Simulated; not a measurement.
System: TaN, space group P6/mmm (No. 191).

The given structure:
```
Ta N
1.0
     5.23930    0.00000    0.00000
    -2.61960    4.53740    0.00000
     0.00000    0.00000    2.90480
Ta N
3 3
Direct
  0.00000 0.00000 0.00000
  0.33333 0.66667 0.50000
  0.66667 0.33333 0.50000
  0.50000 0.00000 0.00000
  0.50000 0.50000 0.00000
  0.00000 0.50000 0.00000
```

How it was computed, with an electronic-structure code: volume, enthalpy and cell of a crystal along a series of hydrostatic pressures at zero temperature, keeping its symmetry; changes are against the given cell; the k mesh follows the cell and the gap; plane waves with PAW datasets, Γ-centred k mesh. Level: r2SCAN, no spin polarisation.

wave cutoff 500 eV; occupations Gaussian; k mesh at zero pressure 12×12×12; smearing width at zero pressure 0.1 eV.

The change of b equals the change of a.

Predict the volume change, change of a and change of c against applied pressure. The applied pressure takes the values −3, 0, 3, 8, 15, 30, 60 GPa.

The volume change falls from 1.04 % at applied pressure −3 GPa to −13.85 % at 60 GPa. The change of a falls from 0.44 % at applied pressure −3 GPa to −6.22 % at 60 GPa. The change of c falls from 0.16 % at applied pressure −3 GPa to −2.05 % at 60 GPa. The solid is metallic at every point.

```json
{"applied pressure (GPa)": "-3", "volume change (%)": "1.04", "change of a (%)": "0.44", "change of c (%)": "0.16"}
{"applied pressure (GPa)": "0", "volume change (%)": "0.00", "change of a (%)": "0.00", "change of c (%)": "0.00"}
{"applied pressure (GPa)": "3", "volume change (%)": "-0.98", "change of a (%)": "-0.42", "change of c (%)": "-0.13"}
{"applied pressure (GPa)": "8", "volume change (%)": "-2.52", "change of a (%)": "-1.08", "change of c (%)": "-0.38"}
{"applied pressure (GPa)": "15", "volume change (%)": "-4.49", "change of a (%)": "-1.94", "change of c (%)": "-0.68"}
{"applied pressure (GPa)": "30", "volume change (%)": "-8.13", "change of a (%)": "-3.56", "change of c (%)": "-1.22"}
{"applied pressure (GPa)": "60", "volume change (%)": "-13.85", "change of a (%)": "-6.22", "change of c (%)": "-2.05"}
```

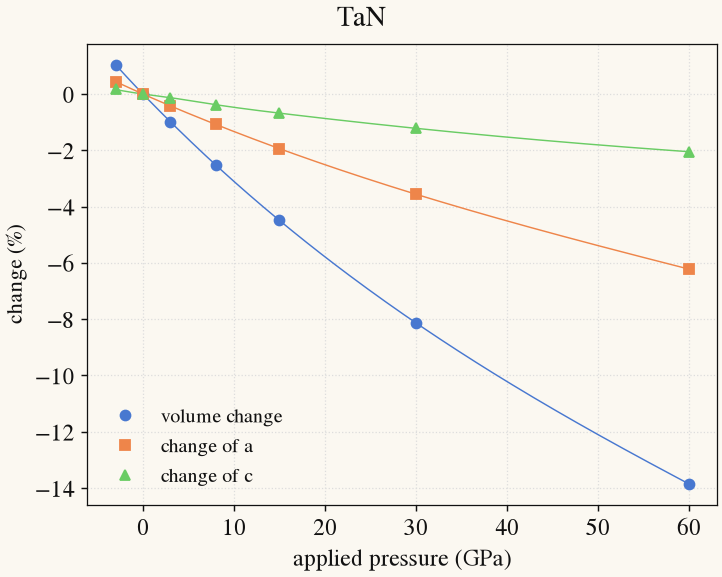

Limits of the calculation: far from the equilibrium volume.

Timing: 7 timed runs behind this (inputs of 6 atoms) took 2.1 to 2.8 min of wall time each (median 2.5 min), on one thread of Arm Neoverse V2. For example: r2SCAN cell relaxation, 2.8 min. Launch command: `dft run input.yaml --threads 1 --pin off --max-ram 2560MiB --backend cpu --events-out ev --progress --plain --runs-dir out`. The hosts were shared, so the times are rough. The program was a development build.
